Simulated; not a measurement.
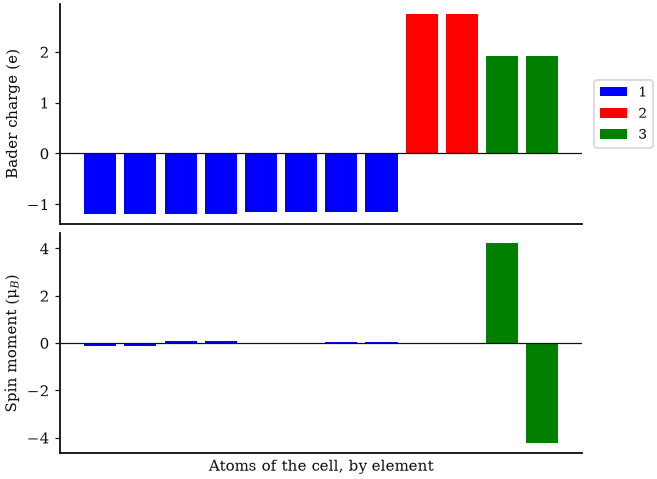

Bader charges of the atoms (positive: electrons lost), with their spin moments below.

Calculation on NbFeO$_{4}$, space group P2/c (No. 13), 12 atoms in the cell, a database entry, rescaled.

Method: DFT with PBE, PAW plane waves, U = 7.72 eV, J = 0.81 eV on Fe d, spin-polarised, 4×3×4 k mesh, 420 eV cutoff, cold smearing of 0.11 eV.

Q: Which number is which element?

A: 1 is O; 2 is Nb; 3 is Fe. The Bader charges are Nb +2.75 e, Fe +1.93 e and O −1.17 e.

The atoms aren't at rest in this cell (largest force 1.3 eV/Å), so the relaxed material can differ. The cell is at 11 GPa in this functional.

The run behind this (12 atoms in its input) needed 72 s (wall time) on 2 threads (processor not recorded). The program was a development build.
